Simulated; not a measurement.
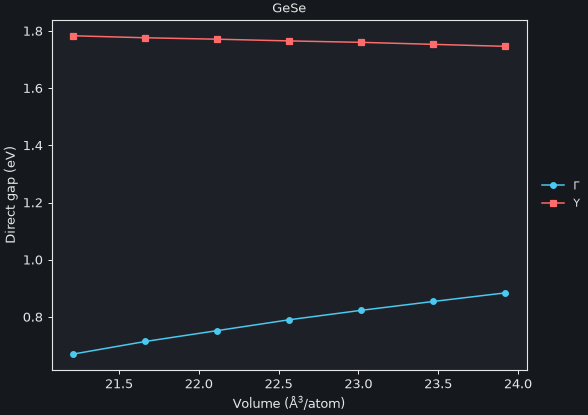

Direct gap at each named k point. In reduced coordinates of the cell that was run, Y is (0, 0, 0.5).

System: GeSe, space group Pnma (No. 62), 8 atoms in the cell. The cell is scaled at fixed shape and fractional positions. At 22.57 Å³/atom, a = 10.79 Å, b = 3.82 Å, c = 4.38 Å, α = 90.00°, β = 90.00°, γ = 90.00°. rPW86-PBE, built-in PAW, no spin polarisation, no spin-orbit coupling, 3×7×6 k mesh, 420 eV cutoff, Fermi-Dirac smearing of 0.05 eV.

Q: How does each gap move from 21.21 Å³/atom to 23.92 Å³/atom?

A: Γ rises by 0.21 eV and Y falls by 0.03 eV.

Q: What are the deformation potentials dE/d ln V?

A: Straight lines against ln V have slopes of +1.8 eV at Γ and −0.3 eV at Y.

The values:
| volume | Γ (eV) | Y (eV) | pressure (GPa) |
| --- | --- | --- | --- |
| 21.21 Å³/atom | 0.67 | 1.78 | 12.7 |
| 21.66 Å³/atom | 0.71 | 1.78 | 10.7 |
| 22.12 Å³/atom | 0.75 | 1.77 | 9.0 |
| 22.57 Å³/atom | 0.79 | 1.77 | 7.4 |
| 23.02 Å³/atom | 0.82 | 1.76 | 5.9 |
| 23.47 Å³/atom | 0.85 | 1.75 | 4.6 |
| 23.92 Å³/atom | 0.88 | 1.75 | 3.4 |

The smallest gap over all k points computed is 0.56, 0.61, 0.65, 0.69, 0.73, 0.77 and 0.80 eV in turn; it lies up to 0.11 eV under the lowest value plotted. Spin-orbit coupling is left out, which matters for Se and Ge. The PAW data sets were made with another functional. LDA, GGA and most meta-GGA functionals understate gaps. A mesh with an odd division misses points of the zone boundary, where a smaller gap can lie.

Cost: 7 timed runs behind this (rPW86-PBE single point; inputs of 8 atoms) took 13 to 22 s of wall time each (median 19 s), on 2 threads of Arm Neoverse V1. Launch command: `dft run input.yaml --threads 2 --pin off --max-ram 5120MiB --backend cpu --events-out ev --progress --plain --runs-dir out`. The hosts were shared, and the program was a development build.
